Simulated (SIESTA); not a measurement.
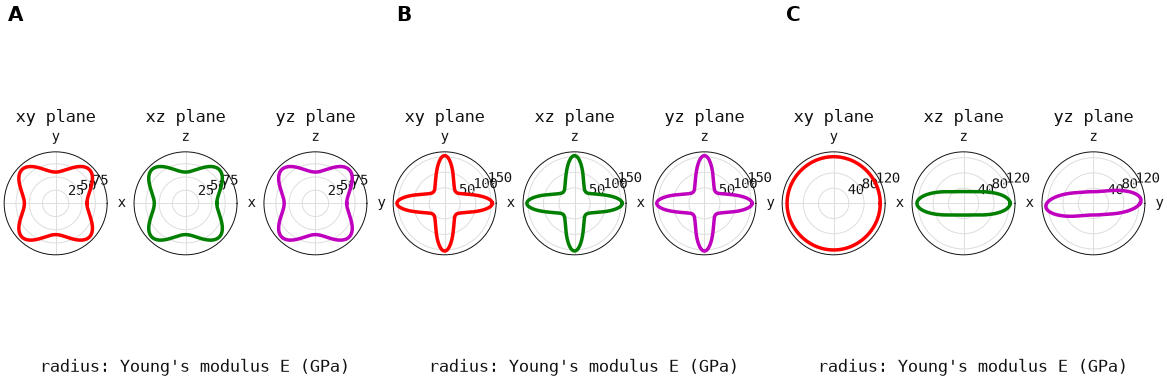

Each panel shows the Young's modulus as a function of direction in the xy, xz and yz planes for one of these solids: InP, F-43m (No. 216), 25.5 Å³/atom; SnSe, Fm-3m (No. 225), 26.9 Å³/atom; TiSe₂, P-3m1 (No. 164), 21.5 Å³/atom.

How it was computed, with SIESTA 5.4.2: DFT in numerical atomic orbitals with pseudopotentials, no spin polarisation; elastic constants in Voigt order on the axes of the given cell. Level: PBEsol.

**Match the panels to the solids.**

A is InP (E along x, y, z: 59.2, 59.2, 59.2 GPa); B is SnSe (E along x, y, z: 153, 153, 153 GPa); C is TiSe₂ (E along x, y, z: 123, 123, 30.9 GPa).

For InP, limits of the calculation: mulliken charges of long orbitals.

For SnSe, limits of the calculation: mulliken charges of long orbitals.

For TiSe₂, limits of the calculation: mulliken charges of long orbitals.

Timing: 3 timed runs behind this (PBEsol elastic-constant; inputs of 2 to 3 atoms) needed 6 to 34 min of wall time each, on one thread of AMD EPYC 7R43 (Zen 3) or Arm Neoverse V2. The hosts were shared with other jobs.
